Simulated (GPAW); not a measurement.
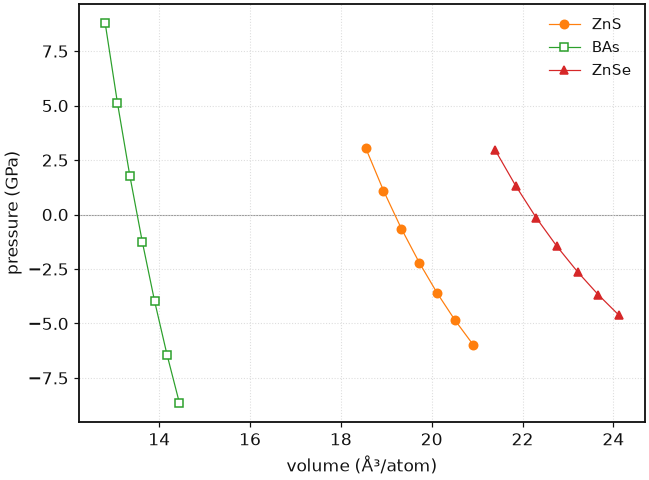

The picture above shows the pressure against volume, with one curve for each compound, for BAs, ZnS and ZnSe (all in space group F-43m (No. 216)).

How it was computed, with GPAW 26.7.0: PAW DFT in plane waves, on a grid or in atomic orbitals, no spin polarisation; energies at scaled volumes of the given cell, shape and fractions fixed, counted from the fit's minimum, third-order Birch-Murnaghan fit. Level: SCAN with D4.

```csv
setting,value
occupations,Fermi–Dirac
smearing width,0.05 eV
potentials,GPAW PAW data sets (gpaw data 1.2.1)
```

Settings that differ: ZnS: wave cutoff 600 eV, k mesh 7×7×7; BAs: wave cutoff 800 eV, k mesh 8×8×8; ZnSe: wave cutoff 600 eV, k mesh 7×7×7.

### Order the curves by fitted equilibrium volume, smallest first.

BAs 13.521, ZnS 19.197, ZnSe 22.276 Å³/atom.

### Order the curves by fitted bulk modulus, smallest first.

ZnSe 68.7, ZnS 83.7, BAs 148.3 GPa.

### For ZnS: how does the pressure vary with volume?

It falls from 3.07 GPa at volume 18.54 Å³/atom to −5.97 GPa at 20.91 Å³/atom, and changes sign near 19.19 Å³/atom.

### For BAs: how does the pressure vary with volume?

It falls from 8.80 GPa at volume 12.81 Å³/atom to −8.64 GPa at 14.44 Å³/atom, and changes sign near 13.51 Å³/atom.

### For ZnSe: what does the pressure do across the range?

It falls from 2.98 GPa at volume 21.39 Å³/atom to −4.62 GPa at 24.12 Å³/atom, and changes sign near 22.26 Å³/atom.

Limits of the calculation: the fit and the printed pressures may not fully agree, or the minimum may lie near the end of the range.

Time and hardware: 3 timed runs behind this (SCAN+D4 equation of state; inputs of 2 atoms) took 2.2 to 3.9 min of wall time each, on one thread of various Arm Neoverse and Intel Xeon processors. The hosts were shared with other jobs.
